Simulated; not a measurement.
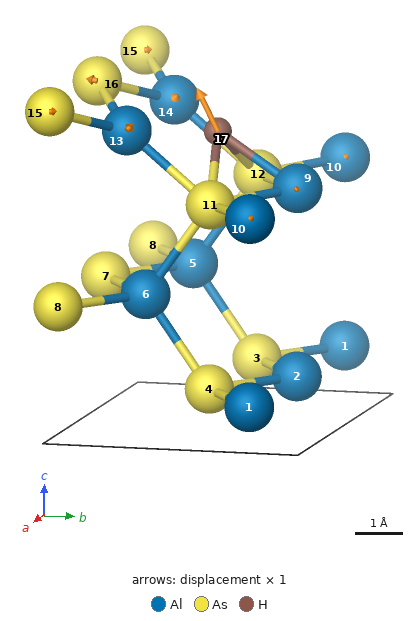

A constrained relaxation of a slab of composition Al$_{8}$As$_{8}$H (cut from the F-43m phase). The starting structure is drawn; orange arrows show the displacements, at their true length.

A ball-and-stick model of the cell of the calculation, outlined in the plane, without the vacuum (origin shifted), seen slightly off an axis.

Case: H put at a hollow Al-As-Al site. The slab is the (1 1 0) face of AlAs with H on it. 8 atoms are held fixed.

Computed with DFT PBE+D3(BJ), scalar-relativistic, plane waves, PAW.

Input file:
```yaml
crystal:
  lattice:
    - [8.0103882425, 0.0, 0.0]
    - [0.0, 5.6641998462, 0.0]
    - [0.0, 0.0, 25.0077911819]
  atoms:
    - { symbol: Al, position: [0.25, 0.5, 0.339894073] }
    - { symbol: Al, position: [0.75, 0.5, 0.339894073] }
    - { symbol: As, position: [0.5, 0.25, 0.339894073] }
    - { symbol: As, position: [0.0, 0.25, 0.339894073] }
    - { symbol: Al, position: [0.5, 0.0, 0.419972999] }
    - { symbol: Al, position: [0.0, 0.0, 0.419972999] }
    - { symbol: As, position: [0.75, 0.75, 0.419972999] }
    - { symbol: As, position: [0.25, 0.75, 0.419972999] }
    - { symbol: Al, position: [0.75, 0.5026793545, 0.5040166171] }
    - { symbol: Al, position: [0.25, 0.5026793545, 0.5040166171] }
    - { symbol: As, position: [0.0, 0.2538553376, 0.500533206] }
    - { symbol: As, position: [0.5, 0.2538553376, 0.500533206] }
    - { symbol: Al, position: [0.0, -0.0737321271, 0.5619772571] }
    - { symbol: Al, position: [0.5, -0.0737321271, 0.5619772571] }
    - { symbol: As, position: [0.25, 0.7170807001, 0.5897094335] }
    - { symbol: As, position: [0.75, 0.7170807001, 0.5897094335] }
    - { symbol: H, position: [0.75, 0.1898721486, 0.5505216462], spin: 1.0 }
basis:
  ecutwfc: 420
kpoints:
  mp_grid: { grid: [4, 5, 1] }
hamiltonian:
  xc: pbe
  dispersion: d3bj
scf:
  occupations: { method: gaussian, width: 0.05 }
output:
  forces: true
  eigenvalues: true
  populations: true
magnetization:
  spin_polarized: true
relax:
  adjacent_minimum: "off"
  f_tol: 0.03
  max_steps: 70
  constraints: [{ sites: [0, 1, 2, 3, 4, 5, 6, 7] }]
efield:
  axis: 3
  dipole_correction: true
  ramp_width: 0.04
```

Launched with:
```bash
dft run input.yaml --threads 4 --pin off --max-ram 10240MiB --backend cpu --events-out ev --progress --plain --runs-dir out
```

Describe the change and its energy.

The atom that moves furthest is H17 (1.04 Å at 27° to the normal (+c side)). By element the largest moves are H 1.04 Å, As 0.26 Å, Al 0.21 Å. The cell doesn't change. Near-neighbour distances that change, for instance: Al9–H17 2.119 → 3.065 Å, As11–H17 2.388 → 3.108 Å, Al13–H17 2.514 → 2.142 Å, Al13–As15 2.428 → 2.491 Å. Bond angles that change, for instance: Al13–As16–Al14 111.1° → 96.8°, As12–Al14–As15 123.9° → 115.3°, As12–Al14–As16 123.9° → 131.8°. The energy falls by 0.314 eV per cell of the calculation in 12 geometry steps. Largest force component left free by the constraints: 0.32 eV/Å at the start, 0.014 eV/Å at the end. The program noted that the starting moments weren't kept. Cost: 8.7 min on 4 threads of Intel(R) Xeon(R) 6975P-C (Granite Rapids), with other jobs on the host, peak memory 3.2 GiB.

Limits of the set-up: the periodic images lie only 5.7 Å apart, so the values are limited by the cell's size.
